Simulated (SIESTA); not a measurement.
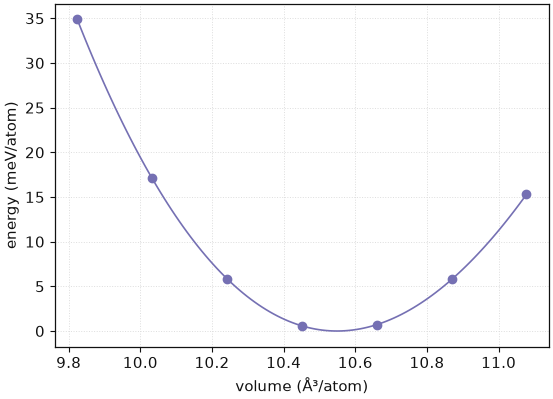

The figure shows the energy against volume for AlN, space group P6_3mc (No. 186).

Structure:
```cif
data_structure
_symmetry_space_group_name_H-M 'P 1'
_symmetry_Int_Tables_number 1
_cell_length_a 3.1130
_cell_length_b 3.1130
_cell_length_c 4.9810
_cell_angle_alpha 90.000
_cell_angle_beta 90.000
_cell_angle_gamma 120.000
_cell_volume 41.80
loop_
_atom_site_label
_atom_site_type_symbol
_atom_site_fract_x
_atom_site_fract_y
_atom_site_fract_z
_atom_site_occupancy
Al1 Al 0.66667 0.33333 0.50000 1
Al2 Al 0.33333 0.66667 0.00000 1
N1 N 0.66667 0.33333 0.88000 1
N2 N 0.33333 0.66667 0.38000 1
```

How it was computed, with SIESTA 5.4.2: DFT in numerical atomic orbitals with pseudopotentials, no spin polarisation; energies at scaled volumes of the given cell, shape and fractions fixed, counted from the fit's minimum, third-order Birch-Murnaghan fit. Level: PBEsol.

k mesh 10×10×6; occupations Fermi–Dirac; smearing width 0.05 eV; potentials PseudoDojo 0.4 standard, converted to PSML, two zetas on semicore shells; program settings basis DZP, mesh cutoff 800 Ry.

This calculation gives: equilibrium volume 10.55 Å³/atom and bulk modulus 200 GPa.

Now the level changes from PBEsol to LDA. Predict the effect.

The equilibrium volume falls from 10.55 to 10.26 Å³/atom (−2.7 %) and the bulk modulus rises from 200 to 208 GPa (+4.0 %).

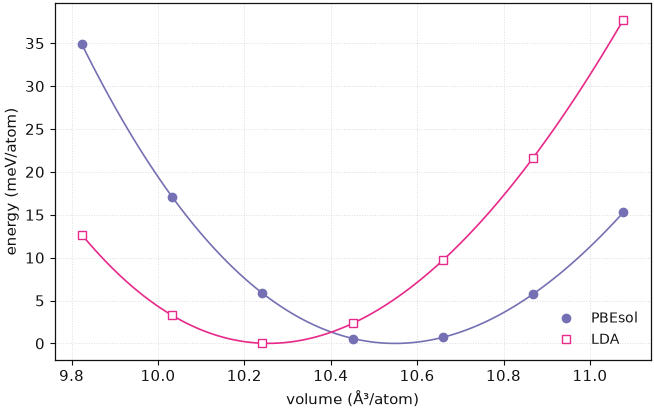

The two results together.

For both, limits of the calculation: mulliken charges of long orbitals; the atomic fractions, and in a volume scan the shape, are frozen while scaling, which makes layered, chain and framework solids too stiff.

V0 and the bulk modulus come from third-order Birch–Murnaghan fits.

Wall time of the runs with 4 atoms in the input: PBEsol single point (7 runs), 2.4 to 3.1 min each; LDA single point (7 runs), 2.5 to 3.1 min each; PBEsol equation of state, 19 min; LDA equation of state, 20 min. They ran on one thread of Intel Xeon Platinum 8488C (Sapphire Rapids). This isn't a like-for-like benchmark. The hosts were shared, so the times are rough.
